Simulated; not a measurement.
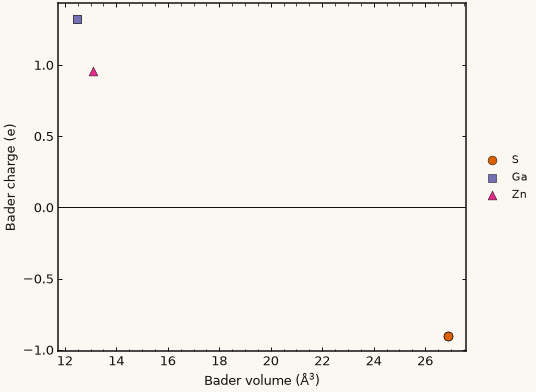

Write a caption with the findings.

Bader charges of the atoms (positive: electrons lost), against the volumes of their basins. System: ZnGa₂S₄, space group I-42m (No. 121), 7 atoms in the cell. Level of theory: DFT r2SCAN, scalar-relativistic, plane waves, PAW, no spin polarisation, 8×8×8 k mesh, 500 eV cutoff, Gaussian smearing of 0.02 eV.

The Bader charges are Ga +1.32 e, Zn +0.95 e and S −0.90 e. Summed over the cell, Ga gives up most (2.6 e) and S takes most (3.6 e). S has the largest basins, 26.9 Å³ on average, and Ga the smallest, 12.5 Å³.

Cost: the r2SCAN single point behind this (7 atoms in its input) took 2.8 min of wall time on 2 threads of AMD EPYC 7R43 (Zen 3). The host was shared, and the program was a development build.
